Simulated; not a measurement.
Molecular dynamics, with input and output: CaCl$_{2}$ (part 4 of 4)

The same run, continued: CaCl$_{2}$ (Pnnm, 18 atoms in the cell); DFT PBE, scalar-relativistic, plane waves, PAW, no spin polarisation; cutoff 420 eV, 2×2×1 k-mesh, Fermi–Dirac smearing of 0.2241 eV. The structure derives from an entry of the Crystallography Open Database. Some settings of this run were made unusual or wrong on purpose.

Geometry of the input (Å; fractional positions):
```
6.4414  0.0000  -4.3356
0.0000  6.6376  -4.3356
6.4414  6.6376  4.3356
Ca 0.0000  0.0000  0.0000
Ca 0.6667  0.6667  0.3333
Ca 0.3333  0.3333  0.6667
Ca -0.0000  0.0000  0.5000
Ca 0.6667  0.6667  0.8333
Ca 0.3333  0.3333  0.1667
Cl 0.0750  0.1250  0.2000
Cl 0.7417  0.7917  0.5333
Cl 0.4083  0.4583  0.8667
Cl 0.2583  0.2083  0.4667
Cl 0.9250  0.8750  0.8000
Cl 0.5917  0.5417  0.1333
Cl 0.2917  0.6917  0.4833
Cl 0.9583  0.3583  0.8167
Cl 0.6250  0.0250  0.1500
Cl 0.7083  0.3083  0.5167
Cl 0.3750  0.9750  0.8500
Cl 0.0417  0.6417  0.1833
```

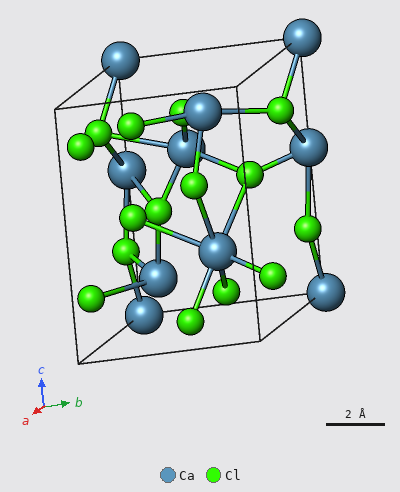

Fig. 1: The geometry at step 29 of the log (ball-and-stick view of the cell of the calculation, seen slightly off an axis).

## Trajectory as extended XYZ, continued
```
18
Lattice="6.4667 0.0000 -4.3526 0.0000 6.6636 -4.3526 6.4667 6.6636 4.3526" Properties=species:S:1:pos:R:3:forces:R:3 step=28 time_fs=336.0 energy=-23892.74732 temperature=2236.7 pressure_GPa=0.86
Ca    0.2503    0.3232   -0.3237    0.1522  -1.3574   0.3788
Ca    6.4642    6.7297   -4.6230    0.3866  -1.1517   1.0585
Ca    5.3816    6.9830    0.3168    0.4566   1.5260  -0.0580
Ca    3.8425    3.8774    2.4102   -0.8412   1.0010   0.1707
Ca    9.6357   10.1587   -1.9708   -0.3975   0.8440   0.5396
Ca    3.2802    2.8086   -1.7250   -0.1206   0.7510  -0.3938
Cl    2.5090    1.7079    0.5793    0.1475   0.2798  -1.2511
Cl    9.1145    8.3586   -3.6285   -0.2701  -0.2679  -1.3284
Cl    7.6034    8.4627    0.0215    1.0579   0.3385   0.4106
Cl    5.0247    4.7803   -0.6514   -0.8517  -1.7481  -0.5114
Cl   10.5525   12.4286   -4.4368    0.5000  -0.4013   0.3116
Cl    3.8909    5.1163   -4.2909    0.2019  -0.1882   0.1532
Cl    5.2055    8.5793   -2.1411    1.1644  -1.7035  -0.2156
Cl   11.7596    8.4828   -1.8297    0.0881   0.3192   0.2974
Cl    6.2535    1.4309   -2.3680   -1.3081   1.1946   0.3795
Cl    8.3571    5.3349   -2.6443   -0.7190   0.0751  -0.6559
Cl    7.3498   11.8454   -2.5159   -0.2313   0.3905   0.5870
Cl    0.4389    4.8356   -2.1280    0.5842   0.0984   0.1273
18
Lattice="6.4718 0.0000 -4.3560 0.0000 6.6688 -4.3560 6.4718 6.6688 4.3560" Properties=species:S:1:pos:R:3:forces:R:3 step=29 time_fs=348.0 energy=-23892.18413 temperature=2057.5 pressure_GPa=0.84
Ca    0.2669    0.2232   -0.2872   -0.2026  -1.2146   0.0851
Ca    6.5265    6.8005   -4.6635    0.5308  -0.8835   0.9289
Ca    5.4856    7.0340    0.2580    0.4040   1.2782  -0.1196
Ca    3.9389    3.8847    2.3043   -1.2523   1.6885   0.3372
Ca    9.6782   10.2073   -1.9449   -0.4690   0.1976   0.0425
Ca    3.2530    2.7549   -1.5804   -0.0400   0.8718  -0.5553
Cl    2.4782    1.7446    0.7283    0.4034   0.1848  -1.3949
Cl    9.1087    8.3500   -3.6778   -0.1204   0.0722  -1.0297
Cl    7.6941    8.5836   -0.0292    0.9104   0.1802   0.4488
Cl    5.0997    4.7951   -0.7092   -0.8793  -1.5248  -0.3606
Cl   10.4573   12.4140   -4.5519    0.9157  -0.2210   0.8240
Cl    3.7836    5.1169   -4.2895    0.2805   0.0824   0.2242
Cl    5.3029    8.6898   -2.2335    1.8230  -2.6449  -0.3140
Cl   11.8288    8.4852   -1.8905    0.1919   0.0712   0.4899
Cl    6.2754    1.4911   -2.4699   -1.6223   0.9281   0.9622
Cl    8.4881    5.3860   -2.5795   -1.1876   0.1329  -1.0224
Cl    7.3003   11.7931   -2.4097   -0.1993   0.5029   0.3684
Cl    0.3995    4.7989   -2.0475    0.5130   0.2981   0.0854
18
Lattice="6.4762 0.0000 -4.3590 0.0000 6.6734 -4.3590 6.4762 6.6734 4.3590" Properties=species:S:1:pos:R:3:forces:R:3 step=30 time_fs=360.0 energy=-23891.93723 temperature=1865.4 pressure_GPa=0.81
Ca    0.2548    0.1741   -0.3005   -0.2606  -1.0623   0.0328
Ca    6.6422    6.7901   -4.7647    0.4524  -0.1529   1.5829
Ca    5.6099    7.0868    0.1411    0.2923   0.7762  -0.3382
Ca    3.9752    3.9729    2.2482    0.3789  -0.3959  -0.0187
Ca    9.6875   10.2255   -1.9667   -0.4614   0.1447   0.2029
Ca    3.2037    2.6445   -1.5019    0.2141   1.1097  -0.9581
Cl    2.5474    1.7192    0.7771    0.2059   0.0509  -1.0598
Cl    9.1408    8.3262   -3.7021   -0.0967   0.1150  -1.0122
Cl    7.8215    8.6556   -0.0555    0.7696   0.0863   0.6005
Cl    5.0528    4.7677   -0.8212   -0.7200  -0.9152   0.1429
Cl   10.2852   12.4024   -4.6472    1.6013   0.0964   1.8352
Cl    3.7107    5.0735   -4.2054    0.2344  -0.0097  -0.1406
Cl    5.4742    8.6409   -2.3116    0.6576  -1.2477  -0.1614
Cl   11.8387    8.4975   -1.9333    0.4268  -0.1399   0.3954
Cl    6.2807    1.4773   -2.5395   -1.6078   0.9778   0.8942
Cl    8.5700    5.4002   -2.4846   -2.2177   0.3805  -1.7411
Cl    7.2900   11.7483   -2.3391   -0.3073   0.5837   0.1607
Cl    0.4640    4.8616   -1.9619    0.4382  -0.3975  -0.4173
```

The PBE dynamics run behind this (18 atoms in its input) took 68 s on 4 threads of Intel Xeon 6975P-C (Granite Rapids). Launch command: `dft run input.yaml --threads 4 --pin off --max-ram 5120MiB --backend cpu --events-out ev --progress --plain --runs-dir out`. The host was shared with other jobs. The program was a development build.
